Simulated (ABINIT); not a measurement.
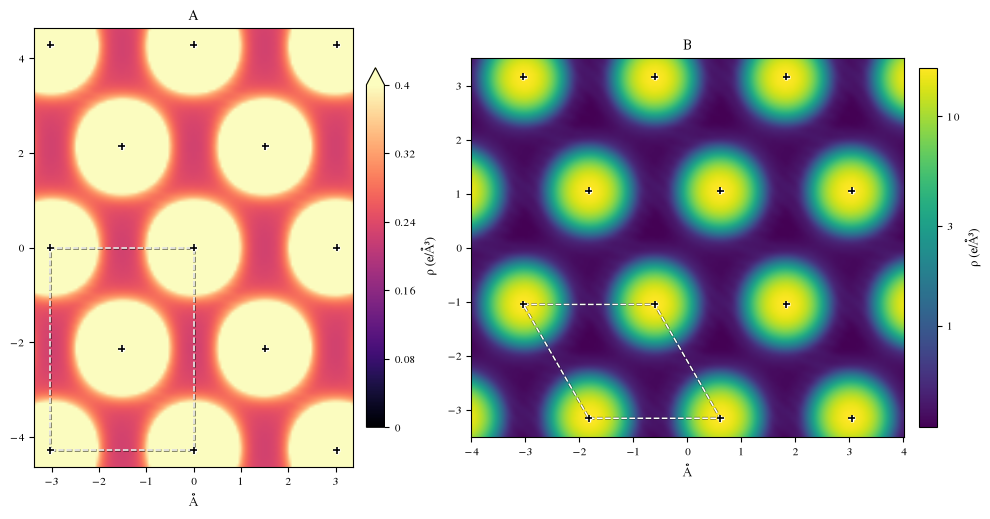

The valence charge density (pseudo) of 2 systems, each on a plane through atoms (crosses mark nuclei in the plane).

Computed with ABINIT, Kohn-Sham DFT of a periodic cell, PBEsol, JTH PAW PBE v2.0.

System 1: Fe, the (001) plane of the conventional cell. Space group P6₃/mmc; a cell that goes back to a database of computed crystals (as listed there, or changed since), not necessarily the ambient phase; computed pressure about −9 GPa in this cell; spin-polarised.

```
Fe
1.0
     2.43416    0.00000    0.00000
    -1.21708    2.10804    0.00000
     0.00000    0.00000    3.84193
Fe
2
Direct
  0.66667 0.33333 0.75000
  0.33333 0.66667 0.25000
```

System 2: V, the (11̄0) plane of the conventional cell. Space group Im-3m; computed pressure about −11 GPa in this cell; spin-polarised.

```
V
1.0
     3.02870    0.00000    0.00000
     0.00000    3.02870    0.00000
     0.00000    0.00000    3.02870
V
2
Direct
  0.00000 0.00000 0.00000
  0.50000 0.50000 0.50000
```

Question: Which map belongs to which system?

Answer: Panel A is system 2, V: the plane holds V. V–V (2.62 Å): ρ at the midpoint is about 0.28 e/Å³. Panel B is system 1, Fe: the plane holds Fe. Fe–Fe (2.43 Å): ρ at the midpoint is about 0.41 e/Å³.

Run times: of two timed runs behind this (PBEsol single point), the shorter took 13 s of wall time and the longer 29 s, on one thread of Arm Neoverse V2. Launch command: `abinit run.abi > log 2>&1`. The hosts were shared with other jobs.
